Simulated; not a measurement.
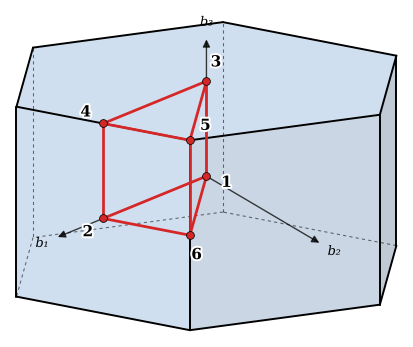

For AlP, the input geometry of an electronic-structure calculation (not necessarily at equilibrium); the starting structure was generated, so it need not be a known form of this composition: the first Brillouin zone of a primitive hexagonal lattice (hP; extended symbol hP2) is drawn with its special points numbered. The drawing is computed from the coordinates (standard cell, symmetry found to 0.002 Å).

a = 3.609 Å, b = 3.609 Å, c = 5.756 Å, α = 90.00°, β = 90.00°, γ = 120.00°.

Labels and path follow the convention of Hinuma et al. (2017), as computed by seekpath; the arrows show the directions of the reciprocal primitive vectors b₁, b₂, b₃, in which coordinates are given.

**Which special point is each number?**

```json
{"no.": "1", "label": "Γ", "coordinates": "(0, 0, 0)"}
{"no.": "2", "label": "M", "coordinates": "(1/2, 0, 0)"}
{"no.": "3", "label": "A", "coordinates": "(0, 0, 1/2)"}
{"no.": "4", "label": "L", "coordinates": "(1/2, 0, 1/2)"}
{"no.": "5", "label": "H", "coordinates": "(1/3, 1/3, 1/2)"}
{"no.": "6", "label": "K", "coordinates": "(1/3, 1/3, 0)"}
```

Cost: the PBE single point behind this (4 atoms in its input) took 42 s on one thread of Arm Neoverse V1, with a peak memory of 0.37 GiB. Command: `dft run input.yaml --threads 1 --pin off --max-ram 2048MiB --backend cpu --events-out ev --progress --plain --runs-dir out`. The host was shared with other jobs. The program was a development build.
